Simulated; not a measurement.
System: TaRu, space group P4/mmm (No. 123).

Structure:
```
Ta Ru
1.0
     3.05300    0.00000    0.00000
     0.00000    3.05300    0.00000
     0.00000    0.00000    3.38900
Ta Ru
1 1
Direct
  0.50000 0.50000 0.50000
  0.00000 0.00000 0.00000
```

How it was computed, with an electronic-structure code: volume and cell lengths of one structure relaxed by several density functionals; plane waves with PAW datasets, Γ-centred k mesh. All runs: no spin polarisation.

occupations Gaussian; smearing width 0.1 eV.

The space group named is that of the starting cell.

Describe the result: the volume by functional. The cases: PBEsol; PBE; PBE+D3(BJ).

PBEsol gives 15.481 Å³/atom, PBE+D3(BJ) 15.574 Å³/atom and PBE 15.986 Å³/atom.

```tsv
functional	volume (Å³/atom)
PBEsol	15.481
PBE	15.986
PBE+D3(BJ)	15.574
```

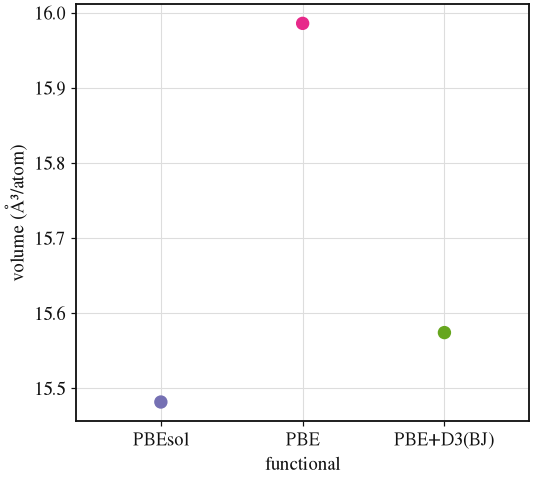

Timing: 3 of the runs behind this (inputs of 2 atoms) took 42 to 65 s of wall time each, on one thread of Arm Neoverse V1 (where recorded). Some hosts were shared with other jobs. The program was a development build.
